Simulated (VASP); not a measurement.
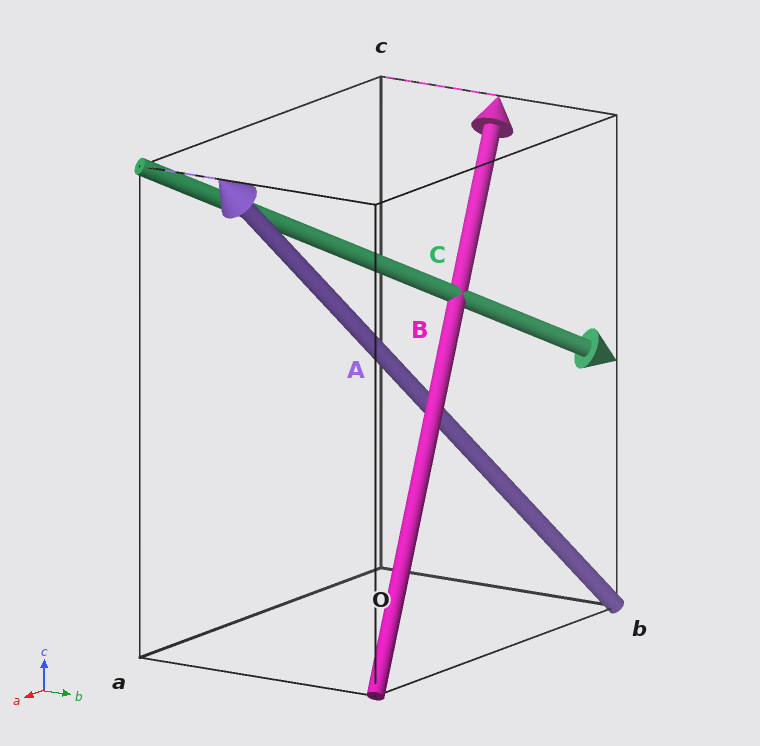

Each arrow starts at a corner of the unit cell and ends on its surface; where a tip isn't a corner, dashed lines run from it parallel to the axes. Crystal: CoPW, a cell listed in the Materials Project, as set up for an electronic-structure calculation. Geometry calculated from the standardised cell; symmetry tolerance 0.002 Å.

a = 5.756 Å, b = 3.731 Å, c = 6.686 Å, α = 90.00°, β = 90.00°, γ = 90.00°.

**Which lattice directions are drawn?**

Arrow A runs from (0, 1, 0) to (1, 1/3, 1), so [3 −2 3]; Arrow B runs from (1, 1, 0) to (0, 1/2, 1), so [−2 −1 2]; Arrow C runs from (1, 0, 1) to (0, 1, 1/2), so [−2 2 −1].

**How long is the vector ua + vb + wc in each case, and what angles do the directions make?**

A 27.500 Å; B 18.035 Å; C 15.262 Å. A–B: 78.7°. A–C: 157.8°. B–C: 86.8°.

**In Pnma (No. 62), how many directions are equivalent to A (Laue class mmm, both senses counted)?**

8.

Timing: the PBE single point behind this (12 atoms in its input) took 8.8 min of wall time on one MPI rank of Intel Xeon 6975P-C (Granite Rapids). Command: `mpirun -np 1 vasp_std > vasp.out`. The host was shared, so the time is rough.
